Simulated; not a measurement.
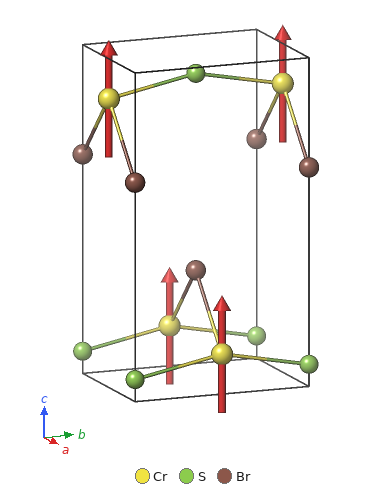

The figure gives a ball-and-stick picture of the atoms, viewed slightly off an axis. The lines enclose the simulation cell; boundary atoms appear with their images. Arrows are the site magnetic moments above 0.25 μB (those induced on non-metal atoms are left out); longer means larger, and red and blue are up and down (without spin-orbit coupling the axis itself is arbitrary).

This is the state reached for CrSBr. Computational set-up: DFT PBEsol, scalar-relativistic, plane waves, PAW, 420 eV cutoff, a 10×8×4 grid in reciprocal space, Gaussian smearing of 0.01 eV, collinear spins.

Q: What is the magnetic arrangement?

A: Ferromagnetic (within this cell). Site moments: 2 Cr +2.6 μB. The net spin moment of the whole cell is 6.0 μB, including what lies between the atoms and on sites without an arrow.

Provenance: a structure listed in the Materials Project. Earlier steps of the study, as a rule a relaxation of our own, may have changed the cell and positions, so they can lie some per cent off the listed ones. The program was used for an electronic-structure calculation on it.

The run behind this (6 atoms in its input, 3 SCF iterations) took 23 s of wall time on 2 threads of Arm Neoverse V2, with a peak memory of 0.78 GiB. Command: `dft run input.yaml --threads 2 --pin off --max-ram 5120MiB --backend cpu --events-out ev --progress --plain --runs-dir out`. The host was shared with other jobs. The program was a development build.
